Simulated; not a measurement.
# HfSiO4 (Hafnon) (I4_1/amd): single point with HSE06

Aim: the single point of HfSiO4 (Hafnon) with HSE06.

Program: an electronic-structure code. These are calculated values, not measurements. Logs are shortened: lines on timing, memory, paths and dates and some standing lists are left out, and cuts for length are marked.

## (1) The crystal as given

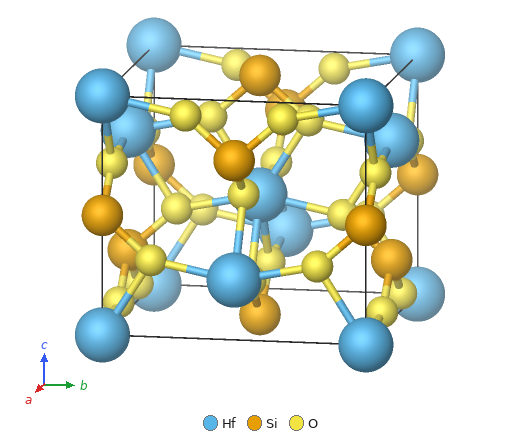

The structure, seen slightly off an axis (hafnium blue, silicon amber, oxygen yellow).

## (2) Single point, HSE06

Input file input:

```
crystal:
  lattice:
    - [-3.28625, 3.28625, 2.9816]
    - [3.28625, -3.28625, 2.9816]
    - [3.28625, 3.28625, -2.9816]
  atoms:
    - { symbol: Hf, position: [0.0, 0.0, 0.0] }
    - { symbol: Hf, position: [0.75, 0.25, 0.5] }
    - { symbol: Si, position: [0.5, 0.5, 0.0] }
    - { symbol: Si, position: [0.25, 0.75, 0.5] }
    - { symbol: O, position: [0.6802, 0.4957, 0.8155] }
    - { symbol: O, position: [0.2457, 0.9302, 0.3155] }
    - { symbol: O, position: [0.6802, 0.8647, 0.1845] }
    - { symbol: O, position: [0.6147, 0.9302, 0.6845] }
    - { symbol: O, position: [0.0698, 0.3853, 0.3155] }
    - { symbol: O, position: [0.5043, 0.3198, 0.1845] }
    - { symbol: O, position: [0.0698, 0.7543, 0.6845] }
    - { symbol: O, position: [0.1353, 0.3198, 0.8155] }
hamiltonian:
  xc: hse06
  pseudopotentials: { kind: paw }
kpoints:
  mp_grid: { grid: [4, 4, 4] }
scf:
  occupations: { method: fermi_dirac, width: 0.05 }
output:
  forces: true
  stress: true
  eigenvalues: true
```

Potentials or basis: built-in PAW.

Standard output:

```text
Warning: output.stress: scf.convergence.dr2_threshold = 1e-7 eV (the SCF's general default) is looser than the 1.2e-9 eV advised for a printed stress (1e-10 eV for each atom of the cell: 12). What an SCF threshold leaves in a stress goes as its square root, and in the free energy as the threshold itself, and one threshold admits the most on a small cell: of the crystals measured, under no hybrid functional and no lock of the moments, on runs that ended without the residual-converged pass, on stresses that held no estimate of that error, the worst erred by over 100 MPa in a component at 1e-7 eV an atom and by under 5 at 1e-10. Set scf.convergence.dr2_threshold to 1.2e-9 eV or tighter. The threshold is an SCF's pass mark: one that does not reach it within its budget of iterations ends unconverged, or closes short of it on a stop that the run arms, and scf.convergence.dr2_threshold's page says what that costs each kind of run
Warning: output.stress: scf.exx.energy_threshold = 1e-6 eV is looser than the 1.2e-7 eV advised for a stress under a hybrid functional (1e-8 eV for each atom of the cell: 12). Every SCF of the exchange loop can meet its threshold on dr2 while the loop round them stops early: no threshold on dr2 bounds what that leaves in the stress. Set scf.exx.energy_threshold to 1.2e-7 eV or tighter. The threshold is the loop's pass mark: a loop that does not reach it within its budget of cycles ends unconverged, and scf.exx.energy_threshold's page has the law
GPUs: using 1 of 1 available (devices: 1).
Engine: dft, x86_64-unknown-linux-gnu
Pseudopotentials: kind: paw
Pseudopotential: Hf, paw, valence charge 26, recommended cutoff 420 eV (normal), Hf.paw
Pseudopotential: Si, paw, valence charge 4, recommended cutoff 420 eV (normal), Si.paw
Pseudopotential: O, paw, valence charge 6, recommended cutoff 420 eV (normal), O.paw
Functional definition: HSE06
  parameter a = 0.25
  parameter omega = 0.11/bohr
  exchange = pbe_x - a*pbe_x_sr(omega) + a*exact_x_sr(omega)
  correlation = pbe_c
device memory: the entry about to start is reckoned to put 2.3 GiB on a device that reports 52.9 GiB free (of which the cap on the GPU budget leaves the run 18.0 GiB)
GPU FFT provider: cuFFT
GPU libraries: cuBLAS 13.8.2, cuFFT 12.4.0, cuSOLVER 12.3.4
Crystal: 12 atoms, lattice volume = 128.798 Å³
Basis set: ecut = 420 eV, 2513 PW (Γ), exchange–correlation on 80×80×80 points (8 copies of the dense FFT grid, shifted against one another)
Bands: 66, of which v1, the nominal top of the filled ones, is band 54 counted from 1 (53 counted from 0)
Symmetry: 16 space group operations
Space group: I41/amd (ITA 141), of the structure as read, at distance tolerance 5.1e-5 Å
k-points: 13 of 64
Non-local potential: Hf, projectors of the file, l = 0: 3, l = 1: 2, l = 2: 2, l = 3: 3
Non-local potential: Si, projectors of the file, l = 0: 2, l = 1: 2, l = 2: 2
Non-local potential: O, projectors of the file, l = 0: 2, l = 1: 2, l = 2: 1
PAW form: soft (Blöchl's): semilocal exchange-correlation on the pseudo side does not see the compensation charge
PAW frozen core: Hf, regenerated for the run's functional, and the local potential with it (the file was generated under x = pbe(κ = 0.804, μ = 0.2195149727645171), c = pbe(β = 0.06672455060314922))
PAW frozen core: Si, regenerated for the run's functional, and the local potential with it (the file was generated under x = pbe(κ = 0.804, μ = 0.2195149727645171), c = pbe(β = 0.06672455060314922))
PAW frozen core: O, regenerated for the run's functional, and the local potential with it (the file was generated under x = pbe(κ = 0.804, μ = 0.2195149727645171), c = pbe(β = 0.06672455060314922))
PAW one-centre angular grid: Hf, 590 points (default); XC on 64 Gauss nodes
PAW one-centre angular grid: Si, 110 points (default); XC on 64 Gauss nodes
PAW one-centre angular grid: O, 110 points (default); XC on 96 Gauss nodes
Initial density: superposition of atomic densities (neutral atoms: chi_scale 0, normalization atom), corrected by the library's trained network
Initial wavefunctions: pseudopotential atomic-orbital guess
GPU buffer pool allocated for 64000 grid points (all kernels)
[... 44 lines left out ...]
hybrid outer 2: dexx = +4.848e-6 eV, tail = 2.83e-7 eV, Δε = 5.19e-3 eV (about 1.98e-4 eV left of the loop's levels), ΔF = 5.20e-3 eV/Å (tail 1.26e-3)
GPU FFT provider: cuFFT
GPU libraries: cuBLAS 13.8.2, cuFFT 12.4.0, cuSOLVER 12.3.4
GPU buffer pool allocated for 64000 grid points (all kernels)
GPU transforms: local potential and band sums: pruned to the plane-wave sphere, on 40×40×40
Exchange kernel: α = 0.2500, screened, ω = 0.2079 Å⁻¹, Wigner–Seitz truncation, v(0) = 1046.2295 eV·Å³, q-mesh 4×4×4, nearest image of the exchange supercell L = 22.09 Å, pair-density grid 24×24×24, without the augmentation charges, whose exchange is taken in its separable form by FFT convolution over the k-point mesh (sized by the pseudopotential files, 32×32×32 at the most), smooth part of the exact exchange by density-matrix convolution in up to 3.96 GiB of GPU memory as planned if the GPU has room (build and FFT work areas not counted)
Frozen-core exchange: fock
SCF iter   1: F=—  HF=-37272.879775 eV  |F-HF|=—  |Δ(HF+E_count)|=         —  Δρ=3.97e-6  dr2=5.72e-9  ethr=1.31e-9  ⟨swp⟩=7.8  Hψ=1959  notcnv=0
preconditioner: auto → none  [insulator: Δε(μ)=7.282 eV  Ē_g=20.736 eV  σ=0.050 eV  W_gap=1.00  n_scr=42 (ndim 8)  ℏωp=33.4 eV  f_vac=0.055  D(μ)=0.00/eV (n_scr^D=0)]
SCF iter   2: F=-37272.879775 eV  HF=-37272.879775 eV  |F-HF|=4.80e-10  |Δ(HF+E_count)|=  4.00e-10  Δρ=1.52e-6  dr2=1.09e-9  ethr=4.93e-12  ⟨swp⟩=4.0  Hψ=2344  notcnv=0
SCF 4 converged in 2 iterations: F = -37272.879775 eV  dr2 = 1.09e-9
  Residual-converged pass: ⟨swp⟩=2.0  Hψ=1507  notcnv=0  max |occ|·‖R‖ = 2.2e-6 eV (tolerance 2.4e-6 eV)  dr2=1.11e-9  dr2_onsite=2.89e-10  max |Δocc| = 0.0e0
hybrid outer 3: dexx = +3.250e-9 eV, tail = 3.35e-9 eV, Δε = 1.05e-4 eV (about 1.99e-5 eV left of the loop's levels), ΔF = 1.70e-5 eV/Å (tail 8.06e-5)
hybrid SCF converged: 3 outer / 14 inner (+2 warm-up), last move |dexx| = 3.25e-9 eV, tail = 3.35e-9 eV
Stability not checked: this state was not tested for a lower state beside it, because the functional holds exact exchange (a hybrid, or Hartree-Fock), whose exchange loop this test does not read (fock_operator; see scf.lower_state_search)
Free energy (F): -37272.879775 eV
Frozen-core exchange: fock
Harris-Foulkes:  -37272.879775 eV  (|F-HF|=4.80e-10)
Internal energy: -37272.879775 eV  (E = F + TS)
E sigma→0 (E₀):  -37272.879775 eV
Fermi energy:    12.454430 eV
--- Per-component energies (eV) ---
  E_band       = -466.213880
  E_kinetic    = 2350.627510
  E_local      = -15909.706355  (includes V_loc(G=0)·N_el)
  E_nonlocal   = -2092.972310
  E_hartree    = 7115.427172
  E_xc         = -1038.992110
  E_vxc        = -1098.563711  (∫ρ·V_xc dr)
  E_exx        = -401.551175  (= α·E_x^exact, valence–valence)
  E_paw        = -15986.293253  (= ΣΔE_a)
  E_vpaw       = 2856.629939  (= ΣTr[D̂ρ^β])
  E_aug_tail   = 0.019863  (compensation charges beyond the density's cutoff)
  E_ewald      = -11311.411650
  E_core_change = 1.972532  (= ΣΔE_core)
  E_smearing   = -0.000000  (= −TS)
  E_closure    = 0.000001  (closes the sum)
  Σ components = -37272.879775   (vs F -37272.879775, Δ=0.00e0)
--- Forces (eV/Å), atoms counted from 1 ---
  atom   1  Hf     0.00000000     0.00000000    -0.00000000
  atom   2  Hf     0.00000000     0.00000000     0.00000000
  atom   3  Si     0.00000000     0.00000000     0.00000000
  atom   4  Si    -0.00000000     0.00000000    -0.00000000
  atom   5  O      0.03611893     0.00000000     0.00689393
  atom   6  O      0.00000000     0.03611893     0.00689393
  atom   7  O     -0.03611893    -0.00000000     0.00689393
  atom   8  O      0.00000000    -0.03611893     0.00689393
  atom   9  O      0.03611893    -0.00000000    -0.00689393
  atom  10  O     -0.00000000    -0.03611893    -0.00689393
  atom  11  O     -0.03611893     0.00000000    -0.00689393
  atom  12  O     -0.00000000     0.03611893    -0.00689393
  max |Σ_I F_I| component: 6.94e-18 eV/Å
--- Stress (GPa, compression-positive) ---
        1.252529       0.000000       0.000000
        0.000000       1.252529       0.000000
        0.000000      -0.000000       0.546557
  P = ⅓ Tr σ = 1.0172 GPa (10.172 kbar)
--- Band table (eV; the first three rows and the last of 13) ---
  k-point 0: bands = ["-54.0638", "-54.0534", "-21.5497", "-21.5497", "-21.4394", "-21.4232", "-21.3242", "-21.3242", "-11.9476", "-10.8436", "-9.9952", "-9.8337", "-9.3795", "-9.3795", "-9.2717", "-9.2717", "-3.9560", "-3.9559", "-3.9558", "-3.9558", "-3.9400", "-3.9400", "-3.9327", "-3.9327", "-3.9311", "-3.9251", "-3.9196", "-3.9196", "-3.9174", "-3.9174", "0.6923", "2.3750", "2.7181", "3.2135", "3.2135", "4.0192", "4.3082", "4.4999", "5.4047", "5.5973", "5.5973", "5.8172", "6.2984", "6.2984", "7.1924", "7.1924", "8.0133", "8.0484", "8.0484", "8.2023", "8.2573", "8.3001", "8.3001", "8.8506", "16.5827", "16.8315", "16.9293", "16.9979", "16.9979", "17.8826", "18.1486", "18.1486", "18.1738", "18.9889", "20.1722", "20.7880"]
  k-point 1: bands = ["-54.0622", "-54.0549", "-21.5571", "-21.5196", "-21.4706", "-21.3965", "-21.3604", "-21.3120", "-11.7110", "-10.8781", "-9.8962", "-9.7832", "-9.5055", "-9.4856", "-9.4545", "-9.3758", "-3.9591", "-3.9577", "-3.9538", "-3.9499", "-3.9460", "-3.9378", "-3.9374", "-3.9334", "-3.9330", "-3.9311", "-3.9307", "-3.9208", "-3.9178", "-3.9163", "1.2205", "2.7750", "3.1071", "3.1235", "3.2741", "4.4483", "4.5885", "4.6667", "4.7927", "4.9071", "5.7827", "5.9253", "6.0865", "6.3188", "7.0591", "7.3752", "7.5714", "7.7687", "7.8301", "7.9522", "8.0052", "8.1607", "8.2588", "8.5917", "16.3606", "16.3830", "16.8994", "16.9771", "17.8159", "17.8308", "17.9338", "18.4977", "18.6280", "19.7940", "20.4993", "20.8548"]
  k-point 2: bands = ["-54.0586", "-54.0586", "-21.5339", "-21.5339", "-21.4430", "-21.4430", "-21.3340", "-21.3340", "-11.1873", "-11.1873", "-9.6957", "-9.6957", "-9.6696", "-9.6696", "-9.5739", "-9.5739", "-3.9549", "-3.9549", "-3.9547", "-3.9547", "-3.9463", "-3.9463", "-3.9425", "-3.9425", "-3.9336", "-3.9336", "-3.9246", "-3.9246", "-3.9177", "-3.9177", "2.3712", "2.3712", "3.7070", "3.7070", "3.7154", "3.7154", "4.1566", "4.1566", "5.3138", "5.3138", "5.7554", "5.7554", "6.2136", "6.2136", "6.7129", "6.7129", "7.4579", "7.4579", "7.8458", "7.8458", "7.9024", "7.9024", "8.2319", "8.2319", "16.1385", "16.1385", "17.2844", "17.2844", "17.3063", "17.3063", "18.7607", "18.7607", "19.9894", "19.9894", "20.2841", "20.2841"]
  k-point 12: bands = ["-54.0586", "-54.0586", "-21.5679", "-21.5679", "-21.4331", "-21.4331", "-21.3087", "-21.3087", "-11.3356", "-11.3356", "-10.0153", "-10.0153", "-9.3878", "-9.3878", "-9.2779", "-9.2779", "-3.9584", "-3.9584", "-3.9484", "-3.9484", "-3.9412", "-3.9412", "-3.9392", "-3.9392", "-3.9334", "-3.9334", "-3.9276", "-3.9276", "-3.9108", "-3.9108", "1.5293", "1.5293", "3.3073", "3.3073", "3.7891", "3.7891", "4.9491", "4.9491", "5.6733", "5.6733", "5.7157", "5.7157", "6.8501", "6.8501", "6.9798", "6.9798", "7.3504", "7.3504", "7.3988", "7.3988", "7.7125", "7.7125", "7.9784", "7.9784", "17.0336", "17.0336", "17.4039", "17.4039", "17.5730", "17.5730", "18.1821", "18.1821", "19.2639", "19.2639", "20.5503", "20.5503"]
```

Wall time 37 s (1 × NVIDIA H100 80GB HBM3 with 2 threads of AMD EPYC 7R13 (Zen 3), shared host); peak memory 2.8 GiB.

What came out:

| Item | Value |
| --- | --- |
| Free energy | -37272.8798 eV |
| Pressure | 1.0 GPa |
| Largest force | 0.037 eV/Å |
| Band gap on the k mesh | 7.28 eV, indirect (least direct gap 7.72 eV) |

Forces in eV/Å, atoms in the order of the input:
```
Hf   0.000  0.000  0.000
Hf   0.000  0.000  0.000
Si   0.000  0.000  0.000
Si   0.000  0.000  0.000
O    0.036  0.000  0.007
O    0.000  0.036  0.007
O   -0.036  0.000  0.007
O    0.000 -0.036  0.007
O    0.036  0.000 -0.007
O    0.000 -0.036 -0.007
O   -0.036  0.000 -0.007
O    0.000  0.036 -0.007
```

Caveat: the pressure holds a Pulay correction of +0.6 GPa for the finite cutoff; spin-orbit coupling is left out, which moves the levels of the heavy elements; the PAW data sets come from PBE, with cores solved anew for the run's functional, which leaves a small shift of forces and pressure; the thresholds are loose for stress.
